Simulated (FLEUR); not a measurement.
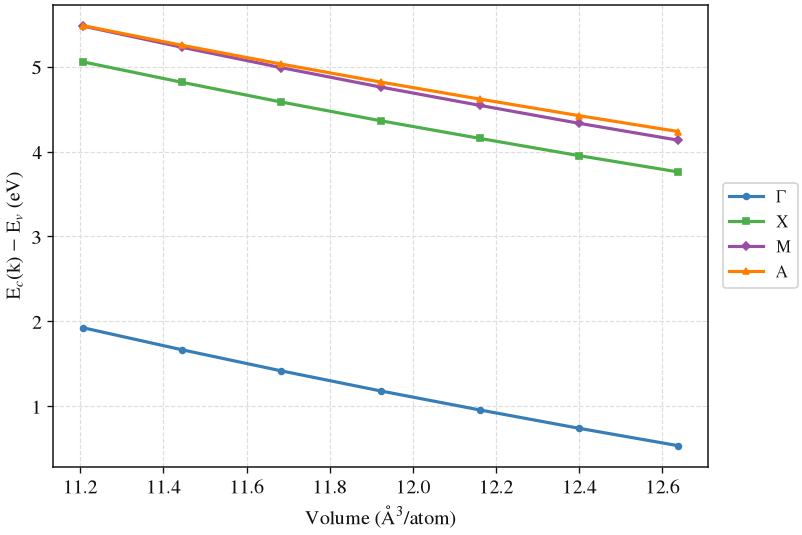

Lowest conduction level at each named k point, counted from the valence-band top at Γ.

System: rutile-type SnO₂, space group P4_2/mnm (No. 136), 6 atoms in the cell. The cell is scaled at fixed shape and fractional positions. At 11.92 Å³/atom, a = 4.738 Å, c = 3.187 Å (tetragonal axes). Computed with FLEUR: PBEsol, all-electron, no spin polarisation, no spin-orbit coupling, 6×6×8 k mesh, Fermi-Dirac smearing of 0.05 eV.

Q: How does each level move from 11.21 Å³/atom to 12.64 Å³/atom?

A: Γ falls by 1.39 eV, X falls by 1.30 eV, M falls by 1.35 eV and A falls by 1.24 eV.

Q: What are the deformation potentials dE/d ln V?

A: Straight lines against ln V have slopes of −11.6 eV at Γ, −10.8 eV at X, −11.2 eV at M and −10.4 eV at A.

Q: Which of these conduction levels is lowest, and does that change?

A: The lowest is the one at Γ, over the whole range, so among these points the gap stays direct.

The values:
| volume | Γ (eV) | X (eV) | M (eV) | A (eV) |
| --- | --- | --- | --- | --- |
| 11.21 Å³/atom | 1.92 | 5.06 | 5.48 | 5.48 |
| 11.45 Å³/atom | 1.66 | 4.81 | 5.23 | 5.25 |
| 11.68 Å³/atom | 1.42 | 4.58 | 4.99 | 5.03 |
| 11.92 Å³/atom | 1.18 | 4.36 | 4.76 | 4.82 |
| 12.16 Å³/atom | 0.96 | 4.16 | 4.54 | 4.62 |
| 12.40 Å³/atom | 0.74 | 3.95 | 4.33 | 4.42 |
| 12.64 Å³/atom | 0.53 | 3.76 | 4.13 | 4.24 |

LDA, GGA and most meta-GGA functionals understate gaps.

Wall times with 6 atoms in the input: PBEsol equation of state (6 runs), 2.4 to 3 min each; PBEsol single point, 3.6 min. They ran on 4 MPI ranks of Arm Neoverse V1. Launch command: `inpgen -f crystal.txt -profile fastHighL; mpirun -n 4 fleur_MPI -pe_per_kpt 1`. This isn't a like-for-like benchmark. The hosts were shared with other jobs.
